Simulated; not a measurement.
System: GaPt (space group P2_13).

Method: third-order Birch-Murnaghan fit to density functional energies at scaled volumes of the given relaxed cell, shape and atoms relaxed at each volume (as far as symmetry leaves them free); energies count from the fitted minimum; plane waves with PAW datasets, Γ-centred k mesh. All runs: no spin polarisation.

| setting | value |
| --- | --- |
| k mesh | 8×8×8 |
| occupations | Gaussian |
| smearing width | 0.1 eV |

Settings that differ: r2SCAN: wave cutoff 500 eV; PBEsol: wave cutoff 420 eV.

Describe the result: the energy above the minimum against volume, with one curve for each functional. The cases: r2SCAN; PBEsol.

The fitted equilibrium volumes, smallest first, are PBEsol 14.73, r2SCAN 14.89 Å³/atom. The fitted bulk moduli, smallest first, are r2SCAN 170, PBEsol 185 GPa.

r2SCAN:
```
volume (Å³/atom)  energy above the minimum (meV/atom)
          13.094                                167.2
          13.540                                 87.2
          13.986                                 35.4
          14.433                                  7.2
          14.879                                 -1.4
          15.325                                  6.0
          15.772                                 25.8
          16.367                                 57.0
```

PBEsol:
```
volume (Å³/atom)  energy above the minimum (meV/atom)
          12.961                                167.9
          13.403                                 87.8
          13.845                                 36.1
          14.287                                  8.0
          14.729                                 -0.6
          15.171                                  7.0
          15.613                                 27.3
          16.202                                 66.7
```

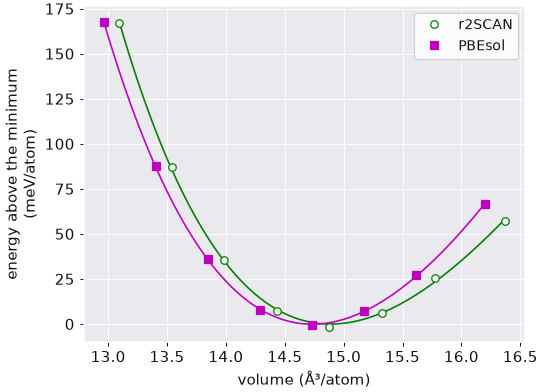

Keep in mind: poor fit (r2SCAN); pressure derivative unusual (r2SCAN).

Wall-clock times with 8 atoms in the input, where recorded: PBEsol relaxation (7 runs), 14 to 39 s each; PBEsol cell relaxation, 65 s; r2SCAN relaxation (7 runs), 88 s to 3.3 min each; r2SCAN cell relaxation, 2.2 min. They ran on 2 threads of various AMD EPYC and Intel Xeon processors. Launch command: `dft run input.yaml --threads 2 --pin off --max-ram 5120MiB --backend cpu --events-out ev --progress --plain --runs-dir out`. This isn't a like-for-like benchmark. The hosts were shared, and the program was a development build.
